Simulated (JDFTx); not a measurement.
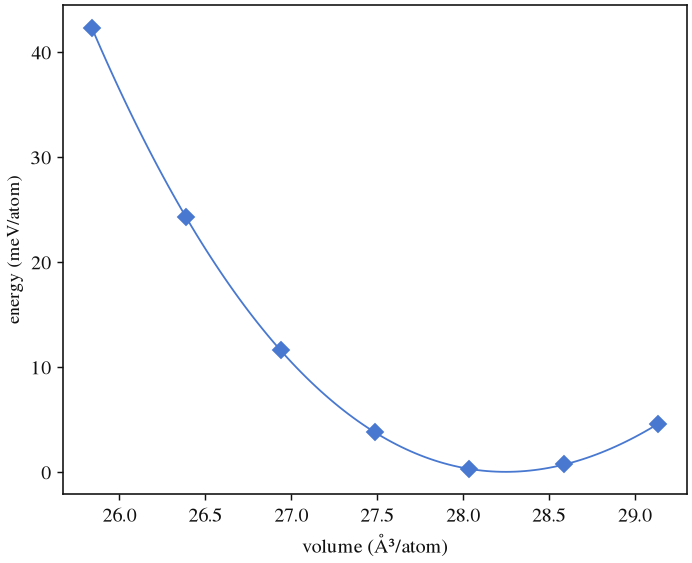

The picture above shows the energy against volume for InAs, space group F-43m (No. 216).

Structure:
```cif
data_structure
_symmetry_space_group_name_H-M 'P 1'
_symmetry_Int_Tables_number 1
_cell_length_a 4.2681
_cell_length_b 4.2681
_cell_length_c 4.2681
_cell_angle_alpha 60.000
_cell_angle_beta 60.000
_cell_angle_gamma 60.000
_cell_volume 54.98
loop_
_atom_site_label
_atom_site_type_symbol
_atom_site_fract_x
_atom_site_fract_y
_atom_site_fract_z
_atom_site_occupancy
In1 In 0.00000 0.00000 0.00000 1
As1 As 0.75000 0.75000 0.75000 1
```

Computed with JDFTx 1.7.0 (patched build): plane-wave DFT, no spin polarisation; energies at scaled volumes of the given cell, shape and fractions fixed, counted from the fit's minimum, third-order Birch-Murnaghan fit. Level: PBEsol.

k mesh 8×8×8; occupations Fermi–Dirac; smearing width 0.05 eV; potentials PseudoDojo SR PBEsol 0.4.1 standard; wave cutoff 1143 eV; density cutoff 9143 eV.

This calculation gives: equilibrium volume 28.25 Å³/atom and bulk modulus 55.8 GPa.

Now As is replaced by P on all its sites, which gives InP in the same structure. The second calculation uses wave cutoff 952.399 eV. Predict the effect.

The equilibrium volume falls from 28.25 to 25.43 Å³/atom (−10 %) and the bulk modulus rises from 55.8 to 66.5 GPa (+19 %).

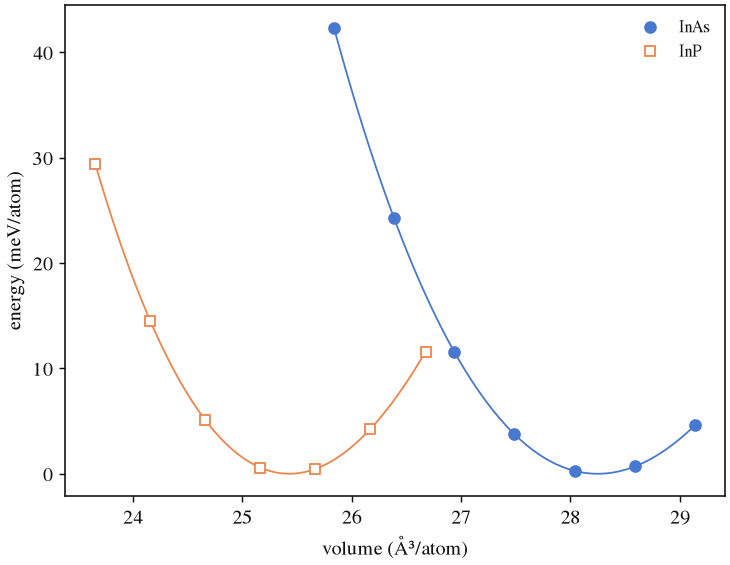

The two results together.

V0 and the bulk modulus come from third-order Birch–Murnaghan fits.
